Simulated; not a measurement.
This input was run:

```
crystal:
  lattice:
    - [0.0, 3.2860507263, 3.2860507263]
    - [3.2860507263, 0.0, 3.2860507263]
    - [3.2860507263, 3.2860507263, 0.0]
  atoms:
    - { symbol: Te, position: [0.5, 0.5, 0.5] }
    - { symbol: Pb, position: [0.0, 0.0, 0.0] }
basis:
  ecutwfc: 420
kpoints:
  mp_grid: { grid: [8, 8, 8] }
  band_path:
    path:
      - [[0.0, 0.0, 0.0], [0.5, 0.0, 0.5], [0.625, 0.25, 0.625]]
      - [[0.375, 0.375, 0.75], [0.0, 0.0, 0.0], [0.5, 0.5, 0.5], [0.5, 0.25, 0.75], [0.5, 0.0, 0.5]]
    npoints: 14
hamiltonian:
  xc: lda
scf:
  occupations: { method: gaussian, width: 0.02 }
  n_extra_bands: 6
output:
  forces: true
  stress: true
  eigenvalues: true
  populations: true
  dos: { projected: true, de: 0.02, nscf_kmesh: { grid: [12, 12, 12] } }
  bader: true
  write_density: true
  write_potential: true
  elf: true
  volumetric_format: npy
```

Command:
```bash
dft run input.yaml --threads 1 --pin off --max-ram 2560MiB --backend cpu --events-out ev --progress --plain --runs-dir out
```

What does the calculation give for the electronic structure? The path is Γ–X–U|K–Γ–L–W–X.

The material is gapped. The gap along this path is 0.74 eV and direct: both edges lie at L. The top valence level at L is a single band, not degenerate (spin aside). The direct gaps are 6.01 eV at X, 1.90 eV at W and 0.74 eV at L. By projected weight, the top eV of the valence band is Te 5p (80 %); the bottom eV of the conduction band is Pb 6p (80 %).

Spin-orbit coupling is left out, which matters for Pb and Te.

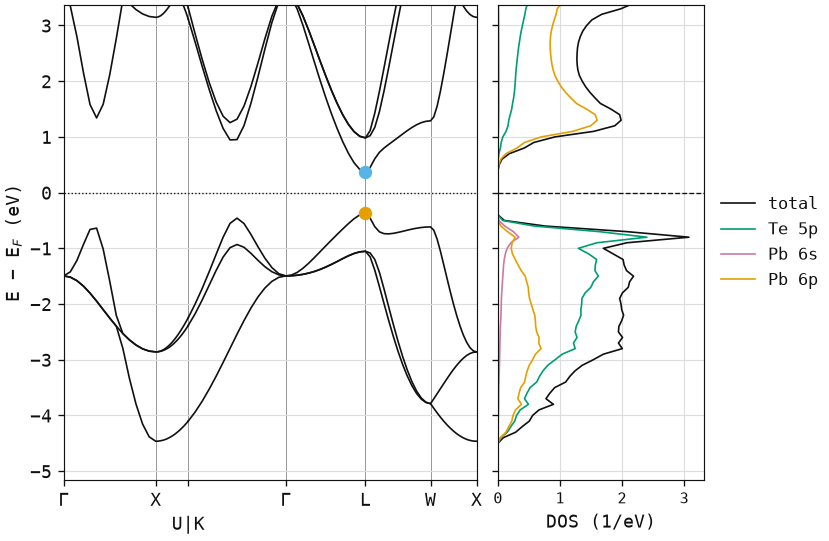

Band structure and density of states. Energies are counted from the Fermi level. The partial curves are projected on Löwdin-orthogonalised atomic shells.

Cost: a run of the LDA single point behind this (2 atoms in its input) took 23 s (wall time) on one thread of Arm Neoverse V1. The host was shared with other jobs. The program was a development build.
